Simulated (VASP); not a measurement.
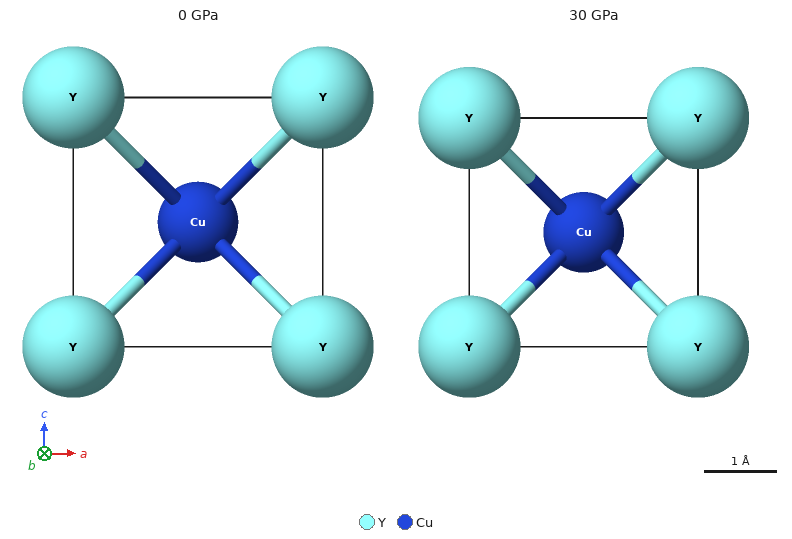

Solid YCu (set up in Pm-3m), relaxed (cell and atoms) at several target pressures. The picture shows the first and the last member. Style: ball-and-stick. Shown: the cell of the calculation, along the b axis.

Computed with VASP 6.6.1: PBE, VASP PAW PBE potentials, recommended. Settings: plane-wave cutoff 600 eV; k-point mesh 8 × 8 × 8; occupations fermi-dirac; smearing width 0.05 eV; no spin polarisation.

| pressure (GPa) | volume (Å³/atom) | a (Å) |
| --- | --- | --- |
| 0 | 21.101 | 3.482 |
| 2 | 20.529 | 3.450 |
| 5 | 19.796 | 3.408 |
| 10 | 18.803 | 3.350 |
| 20 | ? | ? |
| 30 | 16.300 | 3.195 |

### One row is withheld. What does the calculation give there?

Murnaghan's form V = V₀(1 + B′P/B₀)^(−1/B′), with V₀ = 21.101 Å³ from the row at zero pressure, fits the other rows with B₀ = 69.5 GPa and B′ = 3.69 (largest miss 0.003 Å³). At 20 GPa it gives 21.101 × (1 + 3.69 × 20/69.5)^(−1/3.69) = 17.344 Å³ per atom. The calculation gives 17.354 Å³/atom (a = 3.262 Å). The estimate is 0.010 Å³/atom too low. From the first member to the last: Y–Y 3.482 → 3.195 Å, Cu–Y 3.015 → 2.767 Å.

The whole series:

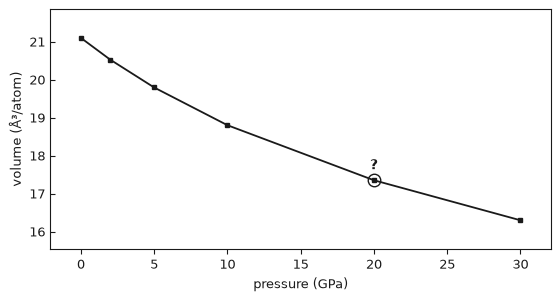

Cost: 6 timed runs behind this (PBE cell relaxation; inputs of 2 atoms) took 68 s to 4 min of wall time each (median 1.9 min), on one MPI rank of Intel Xeon Platinum 8488C (Sapphire Rapids). Launch command: `mpirun -np 1 vasp_std > vasp.out`. The hosts were shared, so the times are rough.
